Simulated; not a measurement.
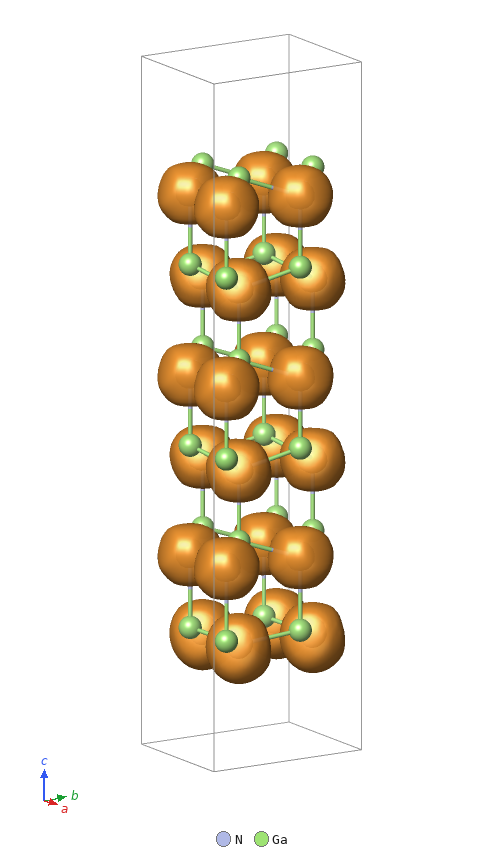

Figure 1: GaN (slab). Isosurface of the ELF at 0.65 (orange), seen slightly off an axis. Core shells and regions of very low density are left out. Sticks mark near contacts.

The SCF solution may not be the lowest one.

The calculation used an electronic-structure code, DFT PBE, scalar-relativistic, plane waves, PAW.

> What do the ELF domains correspond to?

The surface consists of six regions wrapped around N (the valence shell of each), counted in one cell of 12 atoms. Counts are for one cell; the picture repeats the cell along the surface.

Values along some short contacts:
Ga–N (1.89 Å): the ELF peaks at about 0.85 in the valence shell of N, 0.6 Å from its nucleus, and is about 0.50 at the midpoint. Ga–N (1.93 Å): the ELF peaks at about 0.85 in the valence shell of N, 0.7 Å from its nucleus, and is about 0.50 at the midpoint.

The PBE relaxation behind this (12 atoms in its input) needed 5.5 min on one thread of Intel Xeon Platinum 8259CL (Skylake/Cascade Lake), with a peak memory of 0.59 GiB. The host was shared, so the time is rough. The program was a development build.
